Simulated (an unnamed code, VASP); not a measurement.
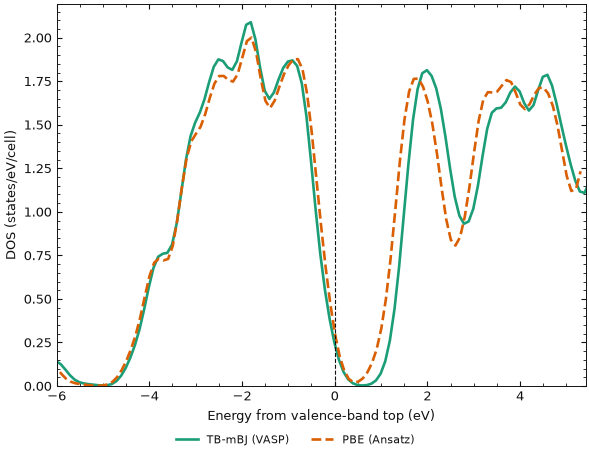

Total densities of states of rocksalt PbTe, space group Fm-3m, 2 atoms in the primitive cell (cubic a = 6.462 Å), by two methods on the same cell. The DOS curves are built from the levels of the k mesh with Gaussians 0.55 eV wide, which also blur the band edges; ripples of that width can come from the mesh. Each is counted from its own valence-band top.

**How do the methods compare?**

TB-mBJ (VASP) gives a gap of 1.12 eV and PBE (unnamed code) gives a gap of 0.73 eV.

Settings. TB-mBJ (VASP): VASP PAW PBE potentials, release 64 (Pb_d, Te), no spin polarisation, no spin-orbit coupling, 7×7×7 k mesh, 520 eV cutoff, Fermi-Dirac smearing of 0.05 eV (VASP). PBE (unnamed code): unnamed-code PAW earlier set, no spin polarisation, no spin-orbit coupling, 7×7×7 k mesh, 700 eV cutoff, Fermi-Dirac smearing of 0.05 eV (unnamed code).

Gaps are the smallest over all k points computed. The two runs differ in program as well. Spin-orbit coupling is left out, which matters for Pb and Te. PBE (unnamed code): the k mesh misses the band edges, so the gap on the mesh is wider than the one along the path. TB-mBJ (VASP): the PAW data sets were made with another functional. TB-mBJ (VASP): the mesh misses the band edges, which the band path finds closer together. TB-mBJ (VASP): this is a model potential built to give gaps, with no total energy.

Run times:

|  | VASP | unnamed code |
| --- | --- | --- |
| wall time | not given | 6.2 s |
| run on | 1 core | 2 threads |
| processor | AMD EPYC 9R45 (Zen 5) | Arm Neoverse V2 |
| launch command | `mpirun -np 1 vasp_std > vasp.out` | `dft run input.yaml --threads 2 --pin off --max-ram 5120MiB --backend cpu --events-out ev --progress --plain --runs-dir out` |

Each run was timed once on a host shared with other jobs, which can slow it. A time includes anything else that the run computed. The unnamed code was a development build.
